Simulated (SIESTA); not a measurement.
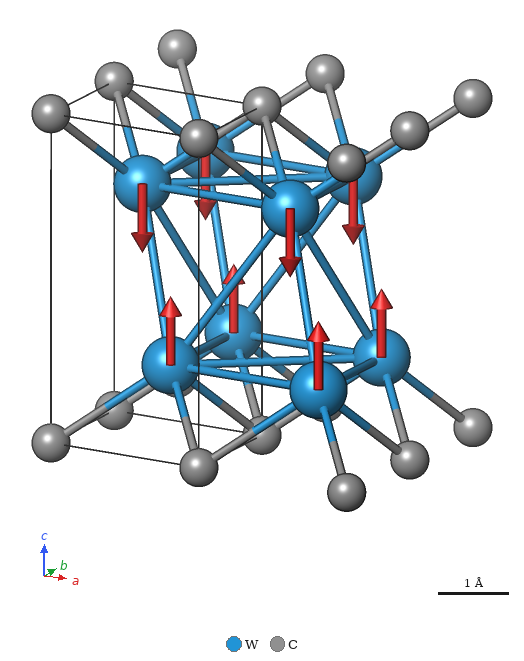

A relaxation of a crystal of W2C (set up in P-3m1). The starting structure is drawn; red arrows show the displacements, magnified 20 times.

Style: ball-and-stick. Shown: the cell of the calculation, repeated 2 × 2 × 1 with one cell outlined, slightly off an axis.

The run lets the atoms move in a fixed cell, from a stretched start.

All numbers below come from Kohn-Sham DFT of a periodic cell, revPBE, spin-orbit coupling, PseudoDojo 0.4 standard NC, numerical atomic orbitals (SIESTA).

The input:
```
SystemName                      W2C
SystemLabel                     W2C
NumberOfSpecies                 2
NumberOfAtoms                   3
%block ChemicalSpeciesLabel
  1  74 W
  2   6 C
%endblock ChemicalSpeciesLabel

LatticeConstant                 1.0 Ang
%block LatticeVectors
     3.1104456123     0.0000000000     0.0000000000
    -1.5552228062     2.6937249173     0.0000000000
     0.0000000000     0.0000000000     4.7873932565
%endblock LatticeVectors
AtomicCoordinatesFormat         Fractional
%block AtomicCoordinatesAndAtomicSpecies
     0.6666666667     0.3333333333     0.2536690000  1  W
     0.3333333333     0.6666666667     0.7463310000  1  W
     0.0000000000     0.0000000000     0.0000000000  2  C
%endblock AtomicCoordinatesAndAtomicSpecies

%block kgrid.MonkhorstPack
    8   0   0  0.0
    0   8   0  0.0
    0   0   4  0.0
%endblock kgrid.MonkhorstPack
XC.Functional                   GGA
XC.Authors                      revPBE
PAO.BasisSize                   SZ
PAO.EnergyShift                 0.002 Ry
Mesh.Cutoff                     800 Ry
Spin                            spin-orbit
%block DM.InitSpin
    1   0.500    90.00     0.00
    2   0.500    90.00  -180.00
    3   0.000     0.00     0.00
%endblock DM.InitSpin
WriteOrbMom                     true
OccupationFunction              FD
ElectronicTemperature           0.05 eV
MaxSCFIterations                200
SCF.MustConverge                false
SCF.Mixer.Method                Pulay
SCF.Mixer.Weight                0.1
SCF.Mixer.History               10
SCF.DM.Tolerance                1.0e-05
SCF.H.Tolerance                 1.0e-04 eV
WriteForces                     true
Charge.Mulliken                 end
MD.TypeOfRun                    Broyden
MD.Steps                        40
MD.MaxForceTol                  0.005 eV/Ang
MD.MaxDispl                     0.1 Ang
WriteCoorStep                   true
AtomCoorFormatOut               Fractional
```

Run as
```bash
siesta < W2C.fdf > W2C.out 2>&1
```

What did the optimiser do to the structure, and how much energy did it gain?

After 7 geometry steps the energy has fallen by 18.6 meV per atom. Largest force component: 1.2 eV/Å at the start, 0.0026 eV/Å at the end. The largest moves, 0.050 Å, are those of W atoms. C stays in place. The lattice vectors keep their values. Among the contacts that change: W–W 3.021 → 3.102 Å, W–W 2.964 → 2.885 Å, C–W 2.168 → 2.196 Å. The space group stays P-3m1 (No. 164).

Time and hardware: the revPBE relaxation with spin-orbit coupling behind this (3 atoms in its input) took 7.9 min on one thread of Arm Neoverse V1. The host was shared, so the time is rough.
